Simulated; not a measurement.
# A series of single points on InP

System: InP (Cm, 8 atoms in the cell).
Method: DFT PBE, scalar-relativistic, plane waves, PAW, no spin polarisation.

The 7 runs differ only in the geometry, by a shift of atoms along one path in a fixed cell. The shift s is measured from run 4: In1 moves along the Cartesian direction (−0.71, 0.71, 0.00). The structure derives from an entry of the Crystallography Open Database.

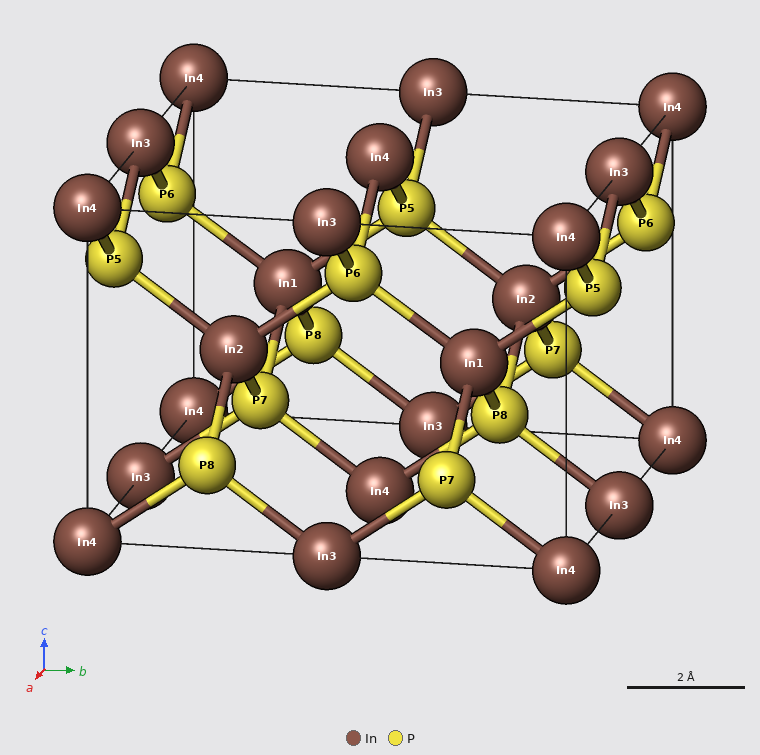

Figure 1. The structure of run 4 (ball-and-stick view of the cell 2 times as large as that of the calculation, set on its symmetry axes, seen slightly off an axis; atoms are numbered from 1 in the order of the input).

**Input of run 4**
```yaml
crystal:
  lattice:
    - [5.9600684162, 0.0, 0.0]
    - [0.0, -5.9600684162, 0.0]
    - [0.0, 0.0, -5.9600684162]
  atoms:
    - { symbol: In, position: [-0.0088980537, 0.4911019463, 0.5] }
    - { symbol: In, position: [0.5, 0.0, 0.5] }
    - { symbol: In, position: [0.5, 0.5, 0.0] }
    - { symbol: In, position: [0.0, 0.0, 0.0] }
    - { symbol: P, position: [0.75, 0.75, 0.75] }
    - { symbol: P, position: [0.25, 0.25, 0.75] }
    - { symbol: P, position: [0.25, 0.75, 0.25] }
    - { symbol: P, position: [0.75, 0.25, 0.25] }
basis:
  ecutwfc: 420
kpoints:
  mp_grid: { grid: [6, 6, 6] }
hamiltonian:
  xc: pbe
scf:
  occupations: { method: gaussian, width: 0.05 }
output:
  forces: true
  stress: true
  eigenvalues: true
```

Command:
```bash
dft run input.yaml --threads 1 --pin off --max-ram 2560MiB --backend cpu --events-out ev --progress --plain --runs-dir out
```

Run 2 differs from it as follows:
```diff
-    - { symbol: In, position: [-0.0088980537, 0.4911019463, 0.5] }
+    - { symbol: In, position: [0.0177961073, 0.5177961073, 0.5] }
```

**Results, with one run withheld**

| run | shift s of In1 (Å) | free energy per atom, from the lowest run given (meV) | pressure (GPa) | gap on the mesh (eV) | force along the path (eV/Å) |
| --- | --- | --- | --- | --- | --- |
| 1 | −0.3750 | 46.16 | 0.58 | 0.27 | 2.591 |
| 2 | −0.2250 | ? | ? | ? | ? |
| 3 | −0.0375 | 0.00 | −0.01 | 0.42 | −0.301 |
| 4 | 0.0000 | 2.12 | 0.02 | 0.40 | −0.605 |
| 5 | 0.0375 | 5.68 | 0.06 | 0.38 | −0.913 |
| 6 | 0.1500 | 25.24 | 0.31 | 0.32 | −1.883 |
| 7 | 0.1875 | 34.87 | 0.43 | 0.29 | −2.230 |

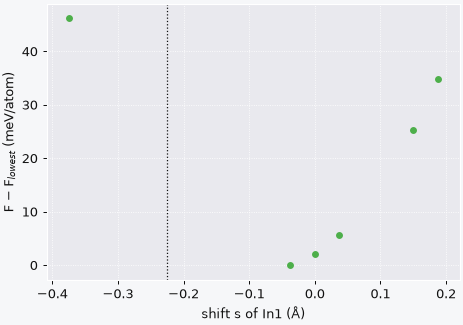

Figure 2. Free energy per atom of the runs given; the dotted line marks run 2.

Estimate the energy of run 2 from the others.

A cubic polynomial in the coordinate, fitted to the 6 runs given, misses them by at most 0.04 meV per atom. With x = s + 0.0063, it reads F = 1.6501 + 68.432 x + 524.61 x² + 31.434 x³ (meV per atom). At run 2 it gives 11.45 meV per atom, and the run itself gives 10.69. The slope of the fit gives a force −dF/ds of 1.252 eV/Å along the path (summed over the atoms that move), and the printed forces give 1.227 eV/Å. The fit has its minimum at s = −0.0719 Å. The gap on the mesh lies between 0.27 eV (run 1) and 0.42 eV (run 3); run 2 has 0.36 eV. These are gaps of this functional on this mesh, which can miss the band edges; they aren't the measured gap.

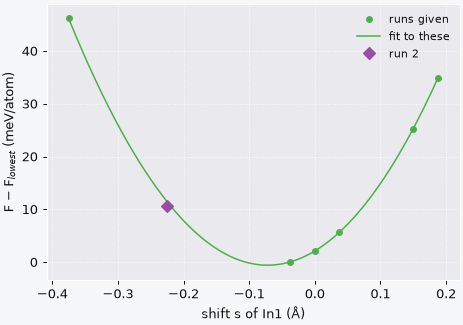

Figure 3. The fit and the withheld run.

**Output, shortened to warnings, some set-up lines, iterations and results (run 2)**
```
Basis set: ecut = 420 eV, 4139 PW (Γ), exchange–correlation on 80×80×80 points (8 copies of the dense FFT grid, shifted against one another)
Symmetry: 2 space group operations
k-points: 68 of 216 (time reversal used)
Initial density: superposition of atomic densities (neutral atoms: chi_scale 0, normalization atom), corrected by the library's trained network
[...]
SCF iter   1: F=—  HF=-25415.946699 eV  |F-HF|=—  |Δ(HF+E_count)|=         —  Δρ=1.83e-3  dr2=1.60e-2  ethr=1.77e-3  ⟨swp⟩=8.9  Hψ=13418  notcnv=0
SCF iter   2: F=—  HF=-25415.942945 eV  |F-HF|=—  |Δ(HF+E_count)|=   3.75e-3  Δρ=8.46e-4  dr2=3.07e-3  ethr=2.22e-5  ⟨swp⟩=3.0  Hψ=6996  notcnv=0  defer=89
SCF iter   3: F=—  HF=-25415.943019 eV  |F-HF|=—  |Δ(HF+E_count)|=   7.40e-5  Δρ=2.75e-4  dr2=2.75e-4  ethr=4.27e-6  ⟨swp⟩=2.0  Hψ=3744  notcnv=0  defer=51
SCF iter   4: F=—  HF=-25415.943262 eV  |F-HF|=—  |Δ(HF+E_count)|=   2.42e-4  Δρ=1.01e-4  dr2=4.21e-5  ethr=3.81e-7  ⟨swp⟩=2.7  Hψ=4933  notcnv=0  defer=51
SCF iter   5: F=—  HF=-25415.943277 eV  |F-HF|=—  |Δ(HF+E_count)|=   1.52e-5  Δρ=2.30e-5  dr2=1.27e-6  ethr=5.85e-8  ⟨swp⟩=2.8  Hψ=5762  notcnv=0  defer=51
SCF iter   6: F=-25415.943281 eV  HF=-25415.943281 eV  |F-HF|=4.30e-8  |Δ(HF+E_count)|=   3.96e-6  Δρ=4.22e-6  dr2=4.79e-8  ethr=1.39e-10  ⟨swp⟩=9.0  Hψ=15623  notcnv=0
SCF 1 converged in 6 iterations: F = -25415.943281 eV  dr2 = 4.79e-8
SCF converged after 6 iterations
Free energy (F): -25415.943281 eV
Harris-Foulkes:  -25415.943281 eV  (|F-HF|=4.30e-8)
Internal energy: -25415.943281 eV  (E = F + TS)
E sigma→0 (E₀):  -25415.943281 eV
Fermi energy:    6.628153 eV
--- Per-component energies (eV) ---
  E_band       = -245.400313
  E_kinetic    = 1248.875273
  E_local      = -5718.298482  (includes V_loc(G=0)·N_el)
  E_nonlocal   = 1605.176801
  E_hartree    = 2252.016434
  E_xc         = -1104.060299
  E_vxc        = -636.320295  (∫ρ·V_xc dr)
  E_paw        = -18900.442843  (= ΣΔE_a)
  E_vpaw       = -1248.865949  (= ΣTr[D̂ρ^β])
  E_aug_tail   = 0.000114  (compensation charges beyond the density's cutoff)
  E_ewald      = -4799.210278
  E_smearing   = -0.000000  (= −TS)
  E_closure    = 0.000000  (closes the sum)
  Σ components = -25415.943281   (vs F -25415.943281, Δ=0.00e0)
--- Forces (eV/Å), atoms counted from 1 ---
  atom   1  In    -0.86765510     0.86765510    -0.23699849
  atom   2  In     0.13246199    -0.13246199     0.00583702
  atom   3  In     0.13165995     0.17917349    -0.00323523
  atom   4  In    -0.17917349    -0.13165995    -0.00323523
  atom   5  P      0.04624680    -0.01203812     0.01779389
  atom   6  P      0.01203812    -0.04624680     0.01779389
  atom   7  P      0.44231223    -0.44231223     0.44353758
  atom   8  P      0.28212466    -0.28212466    -0.24149148
  max |Σ_I F_I| component: 1.52e-5 eV/Å
--- Stress (GPa, compression-positive) ---
        0.087758      -0.175365       0.563442
       -0.175365       0.087758      -0.563442
        0.563442      -0.563442       0.203773
  P = ⅓ Tr σ = 0.1264 GPa (1.264 kbar)
```

Run times: 7 timed runs behind this (PBE single point; inputs of 8 atoms) took 25 to 27 s of wall time each (median 26 s), on one thread of Intel Xeon 6975P-C (Granite Rapids). The hosts were shared, and the program was a development build.
